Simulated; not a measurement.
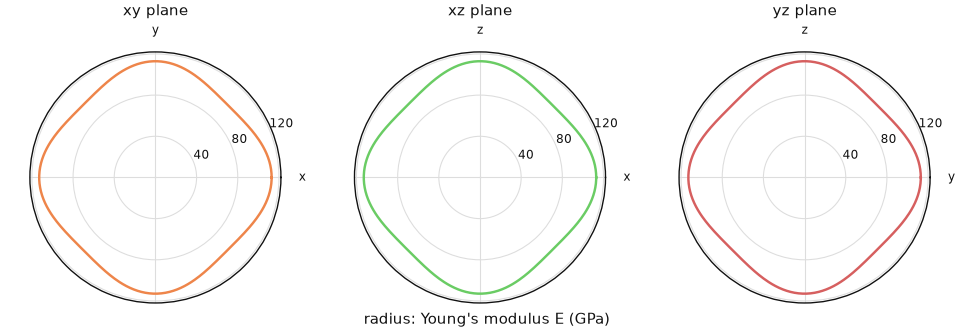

The plot gives the computed Young's modulus as a function of direction in the xy, xz and yz planes for Sn₂Ir, space group Fm-3m (No. 225).

The given structure:
```
CELL_PARAMETERS angstrom
0.00000 3.11085 3.11085
3.11085 0.00000 3.11085
3.11085 3.11085 0.00000
ATOMIC_POSITIONS crystal
Sn 0.25000 0.25000 0.25000
Sn 0.75000 0.75000 0.75000
Ir 0.00000 0.00000 0.00000
```

Calculation: elastic stress-strain coefficients at zero temperature from small strains of the given cell, Voigt order xx yy zz yz xz xy, Cartesian axes of the cell vectors; plane waves with PAW datasets, Γ-centred k mesh. Level: LDA, no spin polarisation.

wave cutoff 420 eV; k mesh 12×12×12; occupations Fermi–Dirac; smearing width 0.15 eV; ions relaxed; strain amplitude 0.005.

This calculation gives: bulk modulus 164.5 GPa, shear modulus 36.6 GPa, least Young's modulus over all directions 95.7 GPa and largest 112.9 GPa.

Now the cell is expanded by 2.6 % in volume, to 20.60 Å³/atom. What happens?

The bulk modulus falls from 164.5 to 144.6 GPa (−12 %), the shear modulus falls from 36.6 to 35.8 GPa (−2.2 %), the least Young's modulus over all directions falls from 95.7 to 92.8 GPa (−3.0 %) and the largest falls from 112.9 to 109.7 GPa (−2.8 %). The shift of the bulk modulus amounts to a pressure derivative K′ = −d ln K/d ln V of 4.97.

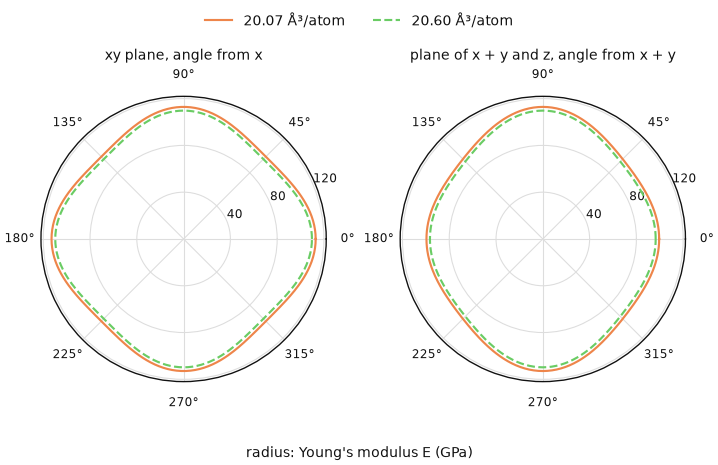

The two results together.

For both, limits of the calculation: metal sensitive to the k mesh.

Of two timed runs behind this (LDA elastic-constant; inputs of 3 atoms), the shorter needed 3.1 min of wall time and the longer 3.7 min, on one thread of Arm Neoverse V1. Launch command: `dft run input.yaml --threads 1 --pin off --max-ram 3072MiB --backend cpu --events-out ev --progress --plain --runs-dir out`. The hosts were shared with other jobs. The program was a development build.
